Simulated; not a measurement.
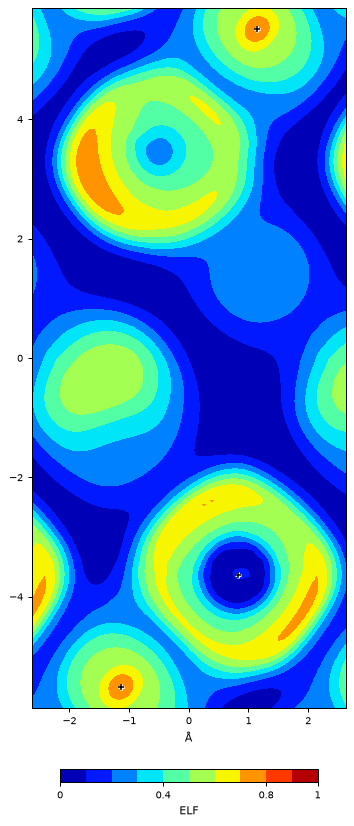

The ELF on a plane through atoms (crosses mark nuclei in the plane).

These are results of an electronic-structure code, DFT, PBE0, plane waves, PAW, not measurements.

Candidates:
A. HgTe, a = 4.56 Å, b = 4.56 Å, c = 10.29 Å, α = 90.00°, β = 90.00°, γ = 120.00°. Space group P3₂21; a cell that goes back to a database of computed crystals (as listed there, or changed since), not necessarily the ambient phase; started from the database structure prototype, which need not be the ambient phase.
B. MoS2, a = 3.18 Å, b = 3.18 Å, c = 18.58 Å, α = 90.00°, β = 90.00°, γ = 120.00°. Space group R3m; a cell that goes back to a database of computed crystals (as listed there, or changed since), not necessarily the ambient phase; started from the database structure prototype, which need not be the ambient phase; not relaxed (largest force 0.4 eV/Å); computed pressure about −2 GPa in this cell; computed without spin polarisation.

### Which candidate gave the map?

Candidate A: HgTe on the (011̄) plane of the conventional cell, which holds Hg and Te. Hg–Te (2.72 Å): the ELF is about 0.50 at the midpoint and 0.25 at its lowest between the atoms.

Timing: of two timed runs behind this (PBE0 single point; inputs of 3 to 6 atoms), the shorter took 52 s of wall time and the longer 63 s, on one NVIDIA H100 GPU, with 2 threads of AMD EPYC 7R13 (Zen 3). The hosts were shared, and the program was a development build.
